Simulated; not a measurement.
# Ga (Gallium) (Cmce): reference runs

How does Ga (Gallium) come out in PBE? The cell is run as given and disturbed.

All numbers are computed with an electronic-structure code; they aren't measurements. Logs are shortened: lines on timing, memory, paths and dates and some standing lists are left out, and cuts for length are marked.

### Step 1. The structure

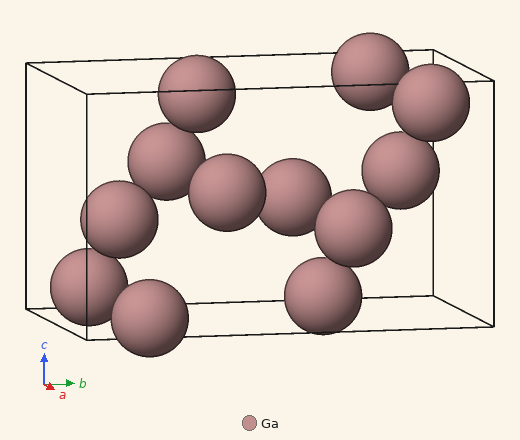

The structure, seen slightly off an axis (gallium pink).

### Step 2. Single point, PBE

input.yaml

```yaml
crystal:
  lattice:
    - [2.2615, -3.8305, 0.0]
    - [2.2615, 3.8305, 0.0]
    - [0.0, 0.0, 4.524]
  atoms:
    - { symbol: Ga, position: [0.3451, 0.6549, 0.419] }
    - { symbol: Ga, position: [0.1549, 0.8451, 0.919] }
    - { symbol: Ga, position: [0.6549, 0.3451, 0.581] }
    - { symbol: Ga, position: [0.8451, 0.1549, 0.081] }
hamiltonian:
  xc: pbe
  pseudopotentials: { kind: paw }
kpoints:
  mp_grid: { grid: [7, 7, 6] }
scf:
  occupations: { method: fermi_dirac, width: 0.05 }
output:
  forces: true
  stress: true
  eigenvalues: true
```

Potentials or basis: built-in PAW.

Command:

```
> dft run input.yaml --threads 2 --pin off --max-ram 5120MiB --backend cpu --events-out ev --progress --plain --runs-dir out
```

The log of the run:

```text
Warning: RAYON_NUM_THREADS=2 ignored (pool sized by the plan → 2); use --threads N
Engine: dft, aarch64-unknown-linux-gnu
Pseudopotentials: kind: paw
Pseudopotential: Ga, paw, valence charge 13, recommended cutoff 420 eV (normal), Ga.paw
Functional definition: PBE
  parameter kappa = 0.804
  parameter beta = 0.06672455060314922
  exchange = pbe_x(kappa = kappa, mu = beta*pi^2/3)
  correlation = pbe_c(beta = beta)
Crystal: 4 atoms, lattice volume = 78.380 Å³
Basis set: ecut = 420 eV, 1517 PW (Γ), exchange–correlation on 60×60×64 points (8 copies of the dense FFT grid, shifted against one another)
Bands: 32, of which v1, the nominal top of the filled ones, is band 26 counted from 1 (25 counted from 0)
Symmetry: 8 space group operations
Space group: Cmce (ITA 64), of the structure as read, at distance tolerance 4.3e-5 Å
k-points: 64 of 294
Non-local potential: Ga, projectors of the file, l = 0: 2, l = 1: 2, l = 2: 3, l = 3: 1
PAW form: soft (Blöchl's): semilocal exchange-correlation on the pseudo side does not see the compensation charge
PAW one-centre angular grid: Ga, 590 points (default); XC on 64 Gauss nodes
Initial density: superposition of atomic densities (neutral atoms: chi_scale 0, normalization atom), corrected by the library's trained network
Initial wavefunctions: pseudopotential atomic-orbital guess
Functional: x = pbe(κ = 0.804, μ = 0.2195149727645171), c = pbe(β = 0.06672455060314922)
SCF iter   1: F=—  HF=-15132.057386 eV  |F-HF|=—  |Δ(HF+E_count)|=         —  Δρ=1.59e-3  dr2=2.30e-3  ethr=1.77e-3  ⟨swp⟩=6.0  Hψ=7934  notcnv=0  defer=3
preconditioner: auto → Kerker (q_TF=auto, 2.548 Å⁻¹)  [metal: Δε(μ)=0.048 eV  Ē_g=16.123 eV  σ=0.050 eV  W_gap=0.24  n_scr=20 (ndim 8)  ℏωp=30.2 eV  f_vac=0.006  D(μ)=1.06/eV (n_scr^D=2)]
SCF iter   2: F=—  HF=-15132.054964 eV  |F-HF|=—  |Δ(HF+E_count)|=   2.42e-3  Δρ=1.01e-3  dr2=1.02e-3  ethr=4.43e-6  ⟨swp⟩=2.0  Hψ=3894  notcnv=0  defer=5
SCF iter   3: F=—  HF=-15132.054746 eV  |F-HF|=—  |Δ(HF+E_count)|=   2.18e-4  Δρ=5.52e-4  dr2=4.01e-4  ethr=1.95e-6  ⟨swp⟩=2.0  Hψ=3302  notcnv=0  defer=5
SCF iter   4: F=—  HF=-15132.054726 eV  |F-HF|=—  |Δ(HF+E_count)|=   1.99e-5  Δρ=2.58e-4  dr2=3.70e-5  ethr=7.72e-7  ⟨swp⟩=3.0  Hψ=3731  notcnv=0  defer=5
SCF iter   5: F=—  HF=-15132.054699 eV  |F-HF|=—  |Δ(HF+E_count)|=   2.66e-5  Δρ=5.75e-5  dr2=3.39e-6  ethr=7.11e-8  ⟨swp⟩=2.0  Hψ=3673  notcnv=0  defer=5
SCF iter   6: F=—  HF=-15132.054700 eV  |F-HF|=—  |Δ(HF+E_count)|=   9.47e-7  Δρ=1.69e-5  dr2=2.41e-7  ethr=6.51e-9  ⟨swp⟩=2.0  Hψ=2421  notcnv=0  defer=5
SCF iter   7: F=-15132.054700 eV  HF=-15132.054700 eV  |F-HF|=1.68e-8  |Δ(HF+E_count)|=   5.79e-8  Δρ=6.45e-6  dr2=3.16e-8  ethr=1.92e-10  ⟨swp⟩=6.2  Hψ=8317  notcnv=0
SCF 1 converged in 7 iterations: F = -15132.054700 eV  dr2 = 3.16e-8
SCF converged after 7 iterations
Free energy (F): -15132.054700 eV
Harris-Foulkes:  -15132.054700 eV  (|F-HF|=1.68e-8)
Internal energy: -15132.045950 eV  (E = F + TS)
E sigma→0 (E₀):  -15132.050325 eV
Entropy (-TS):   -0.008750 eV (-2.188 meV/atom)
Fermi energy:    9.113139 eV
--- Per-component energies (eV) ---
  E_band       = -179.188865
  E_kinetic    = 461.402268
  E_local      = -7590.398927  (includes V_loc(G=0)·N_el)
  E_nonlocal   = 1690.642788
  E_hartree    = 3560.303941
  E_xc         = -277.561195
  E_vxc        = -233.080627  (∫ρ·V_xc dr)
  E_paw        = -7945.582705  (= ΣΔE_a)
  E_vpaw       = -1628.378628  (= ΣTr[D̂ρ^β])
  E_aug_tail   = -0.000406  (compensation charges beyond the density's cutoff)
  E_ewald      = -5030.851716
  E_smearing   = -0.008750  (= −TS)
  E_closure    = 0.000000  (closes the sum)
  Σ components = -15132.054700   (vs F -15132.054700, Δ=0.00e0)
--- Forces (eV/Å), atoms counted from 1 ---
  atom   1  Ga     0.00000000     0.09695554    -0.04068912
  atom   2  Ga    -0.00000000    -0.09695554    -0.04068912
  atom   3  Ga    -0.00000000    -0.09695554     0.04068912
  atom   4  Ga     0.00000000     0.09695554     0.04068912
  max |Σ_I F_I| component: 6.94e-17 eV/Å
--- Stress (GPa, compression-positive) ---
        0.973527       0.000000       0.000000
        0.000000       2.533562       0.000000
        0.000000       0.000000       2.075991
  P = ⅓ Tr σ = 1.8610 GPa (18.610 kbar)
--- Band table (eV; the first three rows and the last of 64) ---
  k-point 0: bands = ["-6.0729", "-6.0698", "-6.0440", "-6.0241", "-5.9946", "-5.9704", "-5.9139", "-5.8613", "-5.8410", "-5.8209", "-5.8116", "-5.8054", "-5.8003", "-5.7611", "-5.7394", "-5.6849", "-5.6343", "-5.6168", "-5.6023", "-5.5114", "-1.9795", "4.7924", "5.3534", "7.2892", "7.3684", "8.2742", "9.9619", "9.9907", "10.0983", "14.1062", "14.4251", "15.6155"]
  k-point 1: bands = ["-6.0806", "-6.0592", "-6.0326", "-6.0319", "-5.9941", "-5.9652", "-5.9132", "-5.9010", "-5.8514", "-5.8409", "-5.8032", "-5.7788", "-5.7763", "-5.7563", "-5.7524", "-5.6654", "-5.6337", "-5.6167", "-5.6044", "-5.5206", "-1.7738", "3.0369", "7.1024", "7.4737", "7.5770", "8.4135", "9.7524", "10.1436", "10.5931", "12.8914", "13.3773", "14.3160"]
  k-point 2: bands = ["-6.0737", "-6.0456", "-6.0378", "-6.0211", "-5.9902", "-5.9832", "-5.9408", "-5.8946", "-5.8711", "-5.8707", "-5.8067", "-5.7704", "-5.7654", "-5.7634", "-5.6906", "-5.6363", "-5.6302", "-5.6205", "-5.6111", "-5.5495", "-1.1566", "1.2807", "8.0222", "8.1807", "8.5733", "8.7620", "9.7126", "9.9409", "10.6065", "12.4862", "12.5476", "12.9782"]
  k-point 63: bands = ["-6.0931", "-6.0931", "-6.0242", "-6.0242", "-6.0030", "-6.0030", "-5.9485", "-5.9485", "-5.8418", "-5.8418", "-5.7631", "-5.7631", "-5.7211", "-5.7211", "-5.6948", "-5.6948", "-5.6191", "-5.6191", "-5.5725", "-5.5725", "1.3531", "1.3531", "3.9123", "3.9123", "7.8444", "7.8444", "8.1775", "8.1775", "15.2672", "15.2672", "16.9553", "16.9553"]
```

Wall time 3.7 s (2 threads of Arm Neoverse V2, shared host); peak memory 0.4 GiB.

Results:

* Free energy: -15132.0547 eV
* Pressure: 1.9 GPa
* Largest force: 0.105 eV/Å
* Band gap on the k mesh: none (metal or under the smearing width)

Forces in eV/Å, atoms in the order of the input:
```
Ga   0.000  0.097 -0.041
Ga   0.000 -0.097 -0.041
Ga   0.000 -0.097  0.041
Ga   0.000  0.097  0.041
```

### Step 3. Single point, PBE (atoms moved at random, drawn with an rms of 0.05 Å)

input.yaml

```yaml
crystal:
  lattice:
    - [2.2615, -3.8305, 0.0]
    - [2.2615, 3.8305, 0.0]
    - [0.0, 0.0, 4.524]
  atoms:
    - { symbol: Ga, position: [0.357574, 0.649815, 0.413855] }
    - { symbol: Ga, position: [0.143323, 0.83858, 0.916359] }
    - { symbol: Ga, position: [0.655953, 0.346102, 0.598434] }
    - { symbol: Ga, position: [0.851305, 0.162776, 0.086402] }
hamiltonian:
  xc: pbe
  pseudopotentials: { kind: paw }
kpoints:
  mp_grid: { grid: [7, 7, 6] }
scf:
  occupations: { method: fermi_dirac, width: 0.05 }
output:
  forces: true
  stress: true
  eigenvalues: true
```

Potentials or basis: built-in PAW.

Command:

```
> dft run input.yaml --threads 2 --pin off --max-ram 5120MiB --backend cpu --events-out ev --progress --plain --runs-dir out
```

The log of the run:

```text
Warning: RAYON_NUM_THREADS=2 ignored (pool sized by the plan → 2); use --threads N
[... 8 set-up lines as earlier in the session ...]
Crystal: 4 atoms, lattice volume = 78.380 Å³
Basis set: ecut = 420 eV, 1517 PW (Γ), exchange–correlation on 60×60×64 points (8 copies of the dense FFT grid, shifted against one another)
Bands: 32, of which v1, the nominal top of the filled ones, is band 26 counted from 1 (25 counted from 0)
Symmetry: 1 space group operations
Space group: P1 (ITA 1), of the structure as read, at distance tolerance 4.3e-5 Å
k-points: 148 of 294 (time reversal used)
[... 6 set-up lines as earlier in the session ...]
SCF iter   1: F=—  HF=-15132.030382 eV  |F-HF|=—  |Δ(HF+E_count)|=         —  Δρ=1.45e-3  dr2=1.81e-3  ethr=1.77e-3  ⟨swp⟩=5.9  Hψ=18537  notcnv=0  defer=11
preconditioner: auto → Kerker (q_TF=auto, 2.548 Å⁻¹)  [metal: Δε(μ)=0.032 eV  Ē_g=16.123 eV  σ=0.050 eV  W_gap=0.16  n_scr=20 (ndim 8)  ℏωp=30.2 eV  f_vac=0.003  D(μ)=0.94/eV (n_scr^D=2)]
SCF iter   2: F=—  HF=-15132.028300 eV  |F-HF|=—  |Δ(HF+E_count)|=   2.08e-3  Δρ=9.30e-4  dr2=8.13e-4  ethr=3.49e-6  ⟨swp⟩=2.0  Hψ=8930  notcnv=0  defer=17
SCF iter   3: F=—  HF=-15132.028140 eV  |F-HF|=—  |Δ(HF+E_count)|=   1.59e-4  Δρ=5.18e-4  dr2=3.39e-4  ethr=1.56e-6  ⟨swp⟩=2.0  Hψ=7588  notcnv=0  defer=17
SCF iter   4: F=—  HF=-15132.028140 eV  |F-HF|=—  |Δ(HF+E_count)|=   1.65e-7  Δρ=2.40e-4  dr2=3.17e-5  ethr=6.51e-7  ⟨swp⟩=3.0  Hψ=8612  notcnv=0  defer=17
SCF iter   5: F=—  HF=-15132.028111 eV  |F-HF|=—  |Δ(HF+E_count)|=   2.91e-5  Δρ=5.56e-5  dr2=2.73e-6  ethr=6.10e-8  ⟨swp⟩=2.0  Hψ=8469  notcnv=0  defer=17
SCF iter   6: F=—  HF=-15132.028112 eV  |F-HF|=—  |Δ(HF+E_count)|=   1.01e-6  Δρ=1.72e-5  dr2=2.11e-7  ethr=5.25e-9  ⟨swp⟩=2.0  Hψ=5514  notcnv=0  defer=17
SCF iter   7: F=—  HF=-15132.028112 eV  |F-HF|=—  |Δ(HF+E_count)|=   6.70e-8  Δρ=1.05e-5  dr2=7.13e-8  ethr=1.92e-10  ⟨swp⟩=7.1  Hψ=21476  notcnv=0
SCF iter   8: F=-15132.028112 eV  HF=-15132.028112 eV  |F-HF|=1.34e-8  |Δ(HF+E_count)|=   5.68e-8  Δρ=5.51e-6  dr2=1.83e-8  ethr=1.37e-10  ⟨swp⟩=4.2  Hψ=17347  notcnv=0
SCF 1 converged in 8 iterations: F = -15132.028112 eV  dr2 = 1.83e-8
SCF converged after 8 iterations
Free energy (F): -15132.028112 eV
Harris-Foulkes:  -15132.028112 eV  (|F-HF|=1.34e-8)
Internal energy: -15132.020227 eV  (E = F + TS)
E sigma→0 (E₀):  -15132.024170 eV
Entropy (-TS):   -0.007885 eV (-1.971 meV/atom)
Fermi energy:    9.105171 eV
--- Per-component energies (eV) ---
  E_band       = -179.284416
  E_kinetic    = 461.403656
  E_local      = -7584.096153  (includes V_loc(G=0)·N_el)
  E_nonlocal   = 1690.548230
  E_hartree    = 3557.050177
  E_xc         = -277.578958
  E_vxc        = -233.099279  (∫ρ·V_xc dr)
  E_paw        = -7945.454191  (= ΣΔE_a)
  E_vpaw       = -1628.153642  (= ΣTr[D̂ρ^β])
  E_aug_tail   = -0.000421  (compensation charges beyond the density's cutoff)
  E_ewald      = -5033.892568
  E_smearing   = -0.007885  (= −TS)
  E_closure    = 0.000000  (closes the sum)
  Σ components = -15132.028112   (vs F -15132.028112, Δ=0.00e0)
--- Forces (eV/Å), atoms counted from 1 ---
  atom   1  Ga     0.10086711     0.44596032    -0.03536957
  atom   2  Ga     0.18105282    -0.22901574     0.01252702
  atom   3  Ga    -0.16487368    -0.33501780    -0.16274400
  atom   4  Ga    -0.11704629     0.11807491     0.18558646
  max |Σ_I F_I| component: 1.70e-6 eV/Å
--- Stress (GPa, compression-positive) ---
        1.164008      -0.068586       0.244754
       -0.068586       2.808858      -0.620425
        0.244754      -0.620425       1.849304
  P = ⅓ Tr σ = 1.9407 GPa (19.407 kbar)
--- Band table (eV; the first three rows and the last of 148) ---
  k-point 0: bands = ["-6.0843", "-6.0689", "-6.0643", "-6.0428", "-6.0030", "-5.9653", "-5.9058", "-5.8594", "-5.8542", "-5.8159", "-5.8117", "-5.8053", "-5.7994", "-5.7699", "-5.7356", "-5.7033", "-5.6255", "-5.6235", "-5.6021", "-5.5009", "-1.9637", "4.7840", "5.2821", "7.3667", "7.4341", "8.2221", "9.8802", "9.9360", "10.1450", "14.2744", "14.6927", "15.5238"]
  k-point 1: bands = ["-6.0906", "-6.0648", "-6.0555", "-6.0359", "-6.0028", "-5.9624", "-5.9134", "-5.9042", "-5.8503", "-5.8396", "-5.8065", "-5.7818", "-5.7770", "-5.7617", "-5.7516", "-5.6779", "-5.6259", "-5.6214", "-5.6041", "-5.5116", "-1.7590", "3.0251", "7.0234", "7.5545", "7.6361", "8.3676", "9.7781", "9.9489", "10.6655", "13.0459", "13.5933", "14.2685"]
  k-point 2: bands = ["-6.0866", "-6.0681", "-6.0345", "-6.0222", "-5.9986", "-5.9750", "-5.9499", "-5.9035", "-5.8776", "-5.8676", "-5.8129", "-5.7786", "-5.7680", "-5.7577", "-5.6836", "-5.6486", "-5.6275", "-5.6198", "-5.6092", "-5.5448", "-1.1456", "1.2828", "8.0875", "8.2064", "8.5094", "8.7383", "9.7509", "9.8141", "10.6465", "12.5032", "12.6232", "13.0923"]
  k-point 147: bands = ["-6.1060", "-6.0850", "-6.0525", "-6.0164", "-5.9970", "-5.9695", "-5.9484", "-5.9284", "-5.9008", "-5.8323", "-5.8197", "-5.7474", "-5.7292", "-5.7162", "-5.6976", "-5.6654", "-5.6403", "-5.6294", "-5.5899", "-5.5502", "-0.3859", "2.4051", "3.9237", "5.2282", "7.6459", "8.3842", "9.8819", "10.8218", "12.1233", "12.9876", "14.0546", "14.8242"]
```

It took 17 s on 2 threads of Arm Neoverse V2, shared host; peak memory 0.5 GiB.

Results:

```yaml
Free_energy: -15132.0281 eV
Pressure: 1.9 GPa
Largest_force: 0.459 eV/Å
Band_gap_on_the_k_mesh: none (metal or under the smearing width)
```

Forces in eV/Å, atoms in the order of the input:
```
Ga   0.101  0.446 -0.035
Ga   0.181 -0.229  0.013
Ga  -0.165 -0.335 -0.163
Ga  -0.117  0.118  0.186
```
